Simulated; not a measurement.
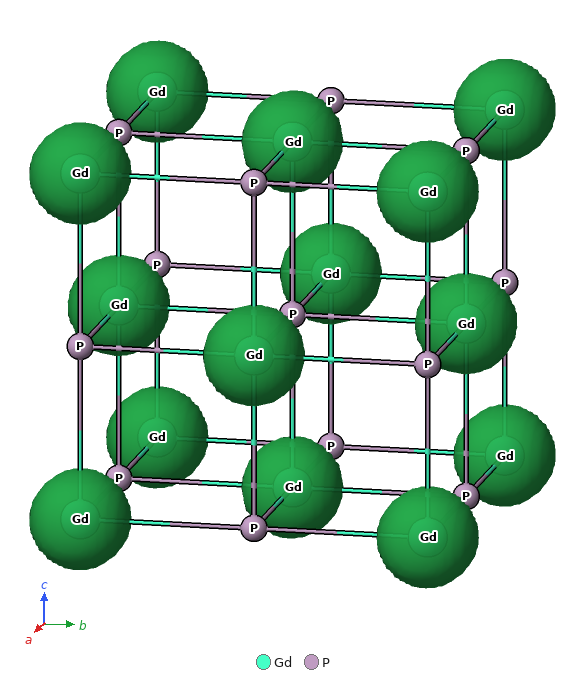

GdP. Isosurfaces of the magnetisation density (up minus down) at +0.4 (green) and −0.4 e/Å³ (red), seen slightly off an axis. Sticks mark near contacts.

Space group Fm-3m; a cell that goes back to a database of computed crystals (as listed there, or changed since), not necessarily the ambient phase; spin-polarised.

Level of theory: DFT, PBE, PAW with the program's default frozen-core files, scalar-relativistic.

The density is the valence pseudo-density of a PAW calculation; it isn't the true density close to the nuclei.

Q: Which atoms carry the moments, and with what signs?

A: The largest spin moments sit on Gd: +6.9 μB (×4) in one cell of 8 atoms, with smaller moments on other sites: P (up to −0.07 μB): parallel main moments, as the calculation's own cell holds one site of this kind. The cell of the calculation (2 atoms) carries 7.0 μB of net spin moment. Only one sign reaches the isovalue.

Run time: the run behind this (2 atoms in its input) took 5.3 s on 2 threads of Arm Neoverse V1, with a peak memory of 0.41 GiB. The host was shared, so the time is rough. The program was a development build.
